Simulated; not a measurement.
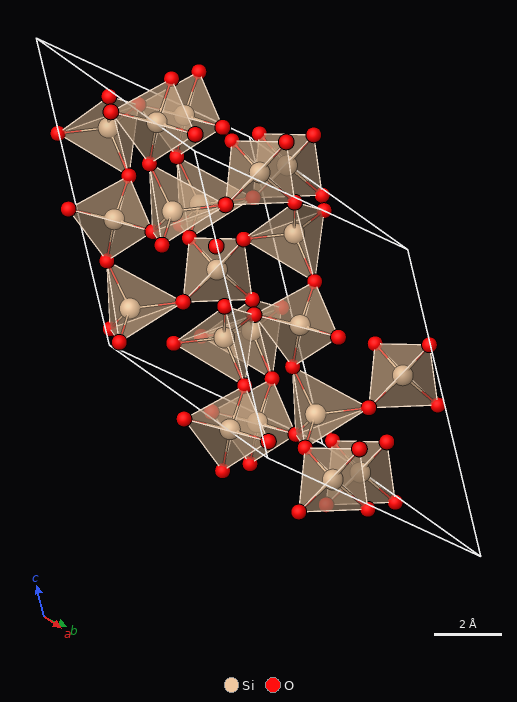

**Figure 1.** The structure as given in the input (polyhedral view of the cell of the calculation, seen at an oblique angle; polyhedra are completed across the faces of the cell). An atom can appear more than once, as a periodic image.

**Single-point calculation of SiO₂ (part 1 of 2)**

- system: SiO₂ (48 atoms in the cell)
- method: DFT PBE, scalar-relativistic, plane waves, PAW, no spin polarisation

The structure derives from an entry of the Crystallography Open Database.

### Input
```yaml
crystal:
  lattice:
    - [-4.9329, 4.9329, 6.4645]
    - [4.9329, -4.9329, 6.4645]
    - [4.9329, 4.9329, -6.4645]
  atoms:
    - { symbol: Si, position: [0.658853, 0.158852, 0.317705] }
    - { symbol: Si, position: [0.158852, 0.658853, 0.317705] }
    - { symbol: Si, position: [0.158852, 0.158852, 0.817705] }
    - { symbol: Si, position: [0.658853, 0.658853, 0.817705] }
    - { symbol: Si, position: [0.783853, 0.466148, 0.0] }
    - { symbol: Si, position: [0.283852, 0.966147, 0.0] }
    - { symbol: Si, position: [0.283852, 0.466148, 0.5] }
    - { symbol: Si, position: [0.783853, 0.966147, 0.5] }
    - { symbol: Si, position: [0.091148, 0.091148, 0.182295] }
    - { symbol: Si, position: [0.591148, 0.591148, 0.182295] }
    - { symbol: Si, position: [0.591148, 0.091148, 0.682295] }
    - { symbol: Si, position: [0.091148, 0.591148, 0.682295] }
    - { symbol: Si, position: [0.716147, 0.033853, 0.0] }
    - { symbol: Si, position: [0.216148, 0.533853, 0.0] }
    - { symbol: Si, position: [0.216148, 0.033853, 0.5] }
    - { symbol: Si, position: [0.716147, 0.533853, 0.5] }
    - { symbol: O, position: [0.08325, 0.035135, 0.316455] }
    - { symbol: O, position: [0.58325, 0.535135, 0.316455] }
    - { symbol: O, position: [0.58325, 0.035135, 0.816455] }
    - { symbol: O, position: [0.08325, 0.535135, 0.816455] }
    - { symbol: O, position: [0.660135, 0.34368, 0.451885] }
    - { symbol: O, position: [0.160135, 0.84368, 0.451885] }
    - { symbol: O, position: [0.160135, 0.34368, 0.951885] }
    - { symbol: O, position: [0.660135, 0.84368, 0.951885] }
    - { symbol: O, position: [0.46868, 0.016795, 0.183545] }
    - { symbol: O, position: [0.96868, 0.516795, 0.183545] }
    - { symbol: O, position: [0.96868, 0.016795, 0.683545] }
    - { symbol: O, position: [0.46868, 0.516795, 0.683545] }
    - { symbol: O, position: [0.641795, 0.45825, 0.048115] }
    - { symbol: O, position: [0.141795, 0.95825, 0.048115] }
    - { symbol: O, position: [0.141795, 0.45825, 0.548115] }
    - { symbol: O, position: [0.641795, 0.95825, 0.548115] }
    - { symbol: O, position: [0.79175, 0.108205, 0.451885] }
    - { symbol: O, position: [0.29175, 0.608205, 0.451885] }
    - { symbol: O, position: [0.29175, 0.108205, 0.951885] }
    - { symbol: O, position: [0.79175, 0.608205, 0.951885] }
    - { symbol: O, position: [0.714865, 0.16675, 0.183545] }
    - { symbol: O, position: [0.214865, 0.66675, 0.183545] }
    - { symbol: O, position: [0.214865, 0.16675, 0.683545] }
    - { symbol: O, position: [0.714865, 0.66675, 0.683545] }
    - { symbol: O, position: [0.90632, 0.089865, 0.048115] }
    - { symbol: O, position: [0.40632, 0.589865, 0.048115] }
    - { symbol: O, position: [0.40632, 0.089865, 0.548115] }
    - { symbol: O, position: [0.90632, 0.589865, 0.548115] }
    - { symbol: O, position: [0.233205, 0.28132, 0.316455] }
    - { symbol: O, position: [0.733205, 0.78132, 0.316455] }
    - { symbol: O, position: [0.733205, 0.28132, 0.816455] }
    - { symbol: O, position: [0.233205, 0.78132, 0.816455] }
basis:
  ecutwfc: 420
  fft_grid_basis: typed
kpoints:
  mp_grid: { grid: [2, 2, 2] }
hamiltonian:
  xc: pbe
  pseudopotentials: { kind: paw }
scf:
  occupations: { method: gaussian, width: 0.05 }
output:
  forces: true
  stress: false
  eigenvalues: true
  bader: false
  write_density: true
  volumetric_format: npy
```

Run on 4 threads of AMD EPYC (Zen 5), 32 GiB of memory available, shared host.

Command:
```bash
dft run input.yaml --threads 4 --pin off --max-ram 10240MiB --backend cpu --events-out ev --progress --plain --runs-dir out
```

### The program's output
```
Warning: the atoms were moved onto the symmetric positions of the space group found under crystal.symmetry.tolerance 1.0e-5 (fractional; no operation is sought that the atoms, as they stand in a round, miss by more than twice it, and no atom is moved by as much as it), and the run uses the moved positions. Before a round's move an operation carried an atom to 1.46e-5 Å from where it should land, the largest such distance. Atom 6 (counting from 0) moved farthest, by 7.85e-6 Å; the longest move in fractions of the cell, of whichever atom, is 0.08 of the tolerance, in 1 round. To run the atoms as typed, lower crystal.symmetry.tolerance until the operations that they miss are no longer found, or set crystal.symmetry.detect: false (a key that needs symmetry detection or time reversal refuses this as the deck is read). The positions used, in the order of the run's atom list: position: [0.6588525625, 0.15885256250000002, 0.31770512500000003]; position: [0.15885256250000002, 0.6588525625, 0.31770512500000003]; position: [0.15885256250000002, 0.15885256250000002, 0.817705125]; position: [0.6588525625, 0.6588525625, 0.817705125]; position: [0.7838525625, 0.4661474375, 0.0]; position: [0.2838525625, 0.9661474375, 0.0]; position: [0.2838525625, 0.4661474375, 0.5]; position: [0.7838525625, 0.9661474375, 0.5]; position: [0.0911474375, 0.09114743749999997, 0.18229487499999997]; position: [0.5911474375, 0.5911474375, 0.18229487499999997]; position: [0.5911474375, 0.09114743749999997, 0.682294875]; position: [0.0911474375, 0.5911474375, 0.682294875]; position: [0.7161474375, 0.0338525625, 0.0]; position: [0.21614743749999998, 0.5338525625, 0.0]; position: [0.21614743749999998, 0.0338525625, 0.5]; position: [0.7161474375, 0.5338525625, 0.5]; position: [0.08325000000000002, 0.035134999999999986, 0.316455]; position: [0.58325, 0.535135, 0.316455]; position: [0.58325, 0.035134999999999986, 0.816455]; position: [0.08325000000000002, 0.535135, 0.816455]; position: [0.660135, 0.34368, 0.451885]; position: [0.16013499999999997, 0.84368, 0.451885]; position: [0.16013499999999997, 0.34368, 0.951885]; position: [0.660135, 0.84368, 0.951885]; position: [0.46868, 0.016795000000000008, 0.183545]; position: [0.96868, 0.516795, 0.183545]; position: [0.96868, 0.016795000000000008, 0.683545]; position: [0.46868, 0.516795, 0.683545]; position: [0.641795, 0.45825, 0.048115]; position: [0.141795, 0.95825, 0.048115]; position: [0.141795, 0.45825, 0.548115]; position: [0.641795, 0.95825, 0.548115]; position: [0.79175, 0.10820499999999998, 0.451885]; position: [0.29174999999999995, 0.608205, 0.451885]; position: [0.29174999999999995, 0.10820499999999998, 0.951885]; position: [0.79175, 0.608205, 0.951885]; position: [0.714865, 0.16674999999999998, 0.183545]; position: [0.214865, 0.66675, 0.183545]; position: [0.214865, 0.16674999999999998, 0.683545]; position: [0.714865, 0.66675, 0.683545]; position: [0.90632, 0.089865, 0.048115]; position: [0.40632, 0.589865, 0.048115]; position: [0.40632, 0.089865, 0.548115]; position: [0.90632, 0.589865, 0.548115]; position: [0.23320499999999997, 0.28132, 0.316455]; position: [0.733205, 0.78132, 0.316455]; position: [0.733205, 0.28132, 0.816455]; position: [0.23320499999999997, 0.78132, 0.816455];
Engine: dft, x86_64-unknown-linux-gnu
Pseudopotentials: kind: paw
Pseudopotential: Si, paw, valence charge 4, recommended cutoff 420 eV (normal), Si.paw
Pseudopotential: O, paw, valence charge 6, recommended cutoff 420 eV (normal), O.paw
Functional definition: PBE
  parameter kappa = 0.804
  parameter beta = 0.06672455060314922
  exchange = pbe_x(kappa = kappa, mu = beta*pi^2/3)
  correlation = pbe_c(beta = beta)
Crystal: 48 atoms, lattice volume = 629.216 Å³
Basis set: ecut = 420 eV, 12345 PW (Γ), exchange–correlation on 128×128×128 points (8 copies of the dense FFT grid, shifted against one another)
Bands: 176, of which v1, the nominal top of the filled ones, is band 128 counted from 1 (127 counted from 0)
Symmetry: 32 space group operations
Space group: P43212 (ITA 96), of the structure as read, at distance tolerance 8.6e-5 Å
k-points: 4 of 8
Non-local potential: Si, projectors of the file, l = 0: 2, l = 1: 2, l = 2: 2
Non-local potential: O, projectors of the file, l = 0: 2, l = 1: 2, l = 2: 1
PAW form: soft (Blöchl's): semilocal exchange-correlation on the pseudo side does not see the compensation charge
PAW one-centre angular grid: Si, 110 points (default); XC on 64 Gauss nodes
PAW one-centre angular grid: O, 110 points (default); XC on 64 Gauss nodes
Initial density: superposition of atomic densities (neutral atoms: chi_scale 0, normalization atom), corrected by the library's trained network
Initial wavefunctions: pseudopotential atomic-orbital guess
Functional: x = pbe(κ = 0.804, μ = 0.2195149727645171), c = pbe(β = 0.06672455060314922)
SCF iter   1: F=—  HF=-28384.418584 eV  |F-HF|=—  |Δ(HF+E_count)|=         —  Δρ=1.17e-3  dr2=2.31e-3  ethr=1.77e-3  ⟨swp⟩=6.0  Hψ=3325  notcnv=0  defer=81
preconditioner: auto → Resta (q_TF=auto, 2.349 Å⁻¹)  ε∞=3.0  [insulator: Δε(μ)=5.701 eV  Ē_g=16.795 eV  σ=0.050 eV  W_gap=1.00  n_scr=152 (ndim 8)  ℏωp=23.7 eV  f_vac=0.153  D(μ)=0.00/eV (n_scr^D=0)  ε∞_Penn≈3.0]
SCF iter   2: F=—  HF=-28384.437944 eV  |F-HF|=—  |Δ(HF+E_count)|=   1.94e-2  Δρ=6.56e-4  dr2=9.35e-4  ethr=9.01e-7  ⟨swp⟩=2.8  Hψ=1384  notcnv=0  defer=145
SCF iter   3: F=—  HF=-28384.441429 eV  |F-HF|=—  |Δ(HF+E_count)|=   3.49e-3  Δρ=2.74e-4  dr2=2.81e-4  ethr=3.65e-7  ⟨swp⟩=2.0  Hψ=1049  notcnv=0  defer=33
automatic band count: iteration 3 solves 148 bands in place of 176: the levels show a gap, and the empty bands left out lie too high to hold charge; the band table lists the bands solved (type scf.n_extra_bands for more)
SCF iter   4: F=—  HF=-28384.441487 eV  |F-HF|=—  |Δ(HF+E_count)|=   5.77e-5  Δρ=5.81e-5  dr2=1.35e-5  ethr=1.10e-7  ⟨swp⟩=2.0  Hψ=1022  notcnv=0  defer=33
SCF iter   5: F=—  HF=-28384.442202 eV  |F-HF|=—  |Δ(HF+E_count)|=   7.16e-4  Δρ=3.00e-5  dr2=3.89e-6  ethr=5.26e-9  ⟨swp⟩=3.0  Hψ=1119  notcnv=0  defer=33
SCF iter   6: F=-28384.442206 eV  HF=-28384.442206 eV  |F-HF|=5.37e-8  |Δ(HF+E_count)|=   3.35e-6  Δρ=3.65e-6  dr2=6.83e-8  ethr=3.91e-11  ⟨swp⟩=10.8  Hψ=3118  notcnv=0
SCF 1 converged in 6 iterations: F = -28384.442206 eV  dr2 = 6.83e-8
  greatest PAW one-centre occupation: 0.863 electrons in one spin orbital (limit 2), on the O atom at site 47 (counted from 0), in its partial waves of l = 0
SCF converged after 6 iterations
Free energy (F): -28384.442206 eV
Harris-Foulkes:  -28384.442206 eV  (|F-HF|=5.37e-8)
Internal energy: -28384.442206 eV  (E = F + TS)
E sigma→0 (E₀):  -28384.442206 eV
Fermi energy:    5.081866 eV
--- Per-component energies (eV) ---
  E_band       = -1196.953277
  E_kinetic    = 6440.429221
  E_local      = -16343.930207  (includes V_loc(G=0)·N_el)
  E_nonlocal   = 1923.519199
  E_hartree    = 5901.396709
  E_xc         = -3270.288442
  E_vxc        = -3796.080679  (∫ρ·V_xc dr)
  E_paw        = -13298.401498  (= ΣΔE_a)
  E_vpaw       = -1223.783070  (= ΣTr[D̂ρ^β])
  E_aug_tail   = 0.083129  (compensation charges beyond the density's cutoff)
  E_ewald      = -9737.250318
  E_smearing   = -0.000000  (= −TS)
  E_closure    = 0.000000  (closes the sum)
  Σ components = -28384.442206   (vs F -28384.442206, Δ=0.00e0)
```

Run time: the run behind this (48 atoms in its input) took 2.2 s (wall time) on 4 threads of AMD EPYC 9R45 (Zen 5). The machine was shared with other jobs. The program was a development build.
